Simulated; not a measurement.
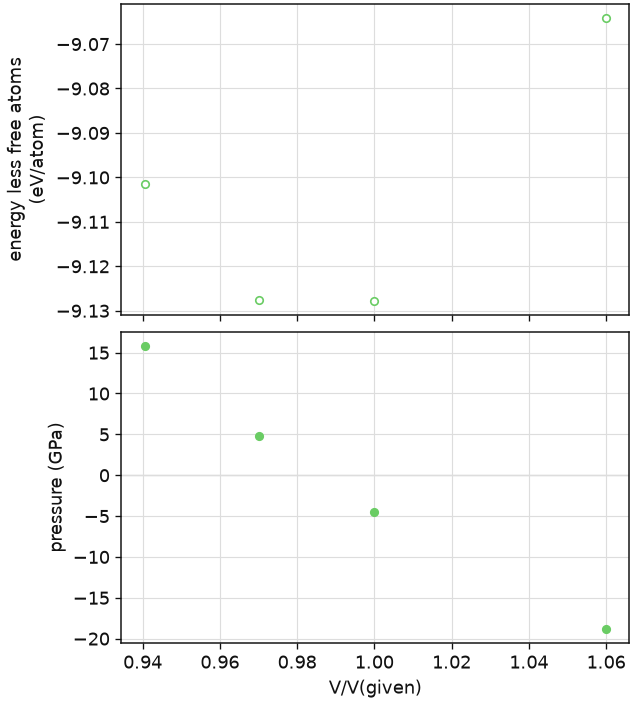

Plotted: energy less free atoms and pressure against V/V(given) for Ru, space group Fm-3m (No. 225).

Cell as given: a = 2.708 Å, b = 2.708 Å, c = 2.708 Å, α = 60.00°, β = 60.00°, γ = 60.00°; 1 atom.

Calculation: periodic Kohn-Sham DFT of a crystal at fixed atoms, scaled to the stated factor times the given cell; pressure positive in compression, energy less spherical unpolarised free atoms. Level: PBE.

```tsv
setting	value
method	all-electron LAPW
relativity	scalar
k mesh	16×16×16
occupations	Fermi–Dirac
smearing width	0.05 eV
basis error target	0.5 (meV/atom)
nucleus	Gaussian
```

V(given) is 14.05 Å³/atom.

The point at V/V(given) 1.030 is left out of the plot. What does the calculation give there?

| V/V(given) | energy less free atoms (eV/atom) | pressure (GPa) |
| --- | --- | --- |
| 1.030 | −9.1054 | −12.3 |

Timing: 5 timed runs behind this needed 10 to 12 s of wall time each (median 11 s), on one thread (processor not recorded). The program was a development build.
